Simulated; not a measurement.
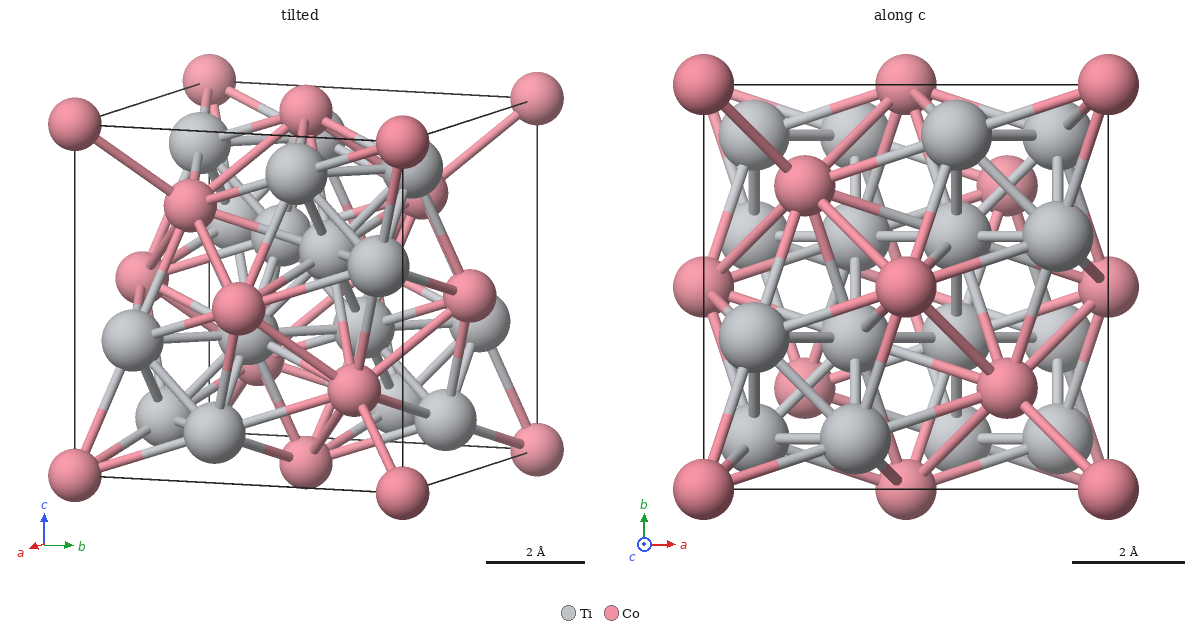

Drawn in the ball-and-stick manner and seen slightly off an axis and along the c axis. Thin lines show the conventional unit cell, with boundary atoms drawn in all their periodic places.

The composition is Ti$_{2}$Co.

What is the name of this structure type?

Cubic Laves phase (C15, MgCu₂ type).

What does the coordination shell of Ti look like?

Six Ti and six Co (about 2.6 Å to Ti, 3.0 Å to Co).

Does the bonding give isolated units, chains, sheets or a framework?

The bonds build a three-dimensional framework.

It goes back to a structure based on an entry of the Crystallography Open Database. The cell was then strained or its atoms displaced on purpose. The program was used for an electronic-structure calculation on it.

At this level of theory the cell isn't at rest (stretched, at -5 GPa), so its distances can differ from those at equilibrium, the more so the softer the solid.

Cost: the PBE single point behind this (6 atoms in its input) took 29 s on one thread of Intel Xeon 6975P-C (Granite Rapids), with a peak memory of 0.66 GiB. The host was shared with other jobs. The program was a development build.
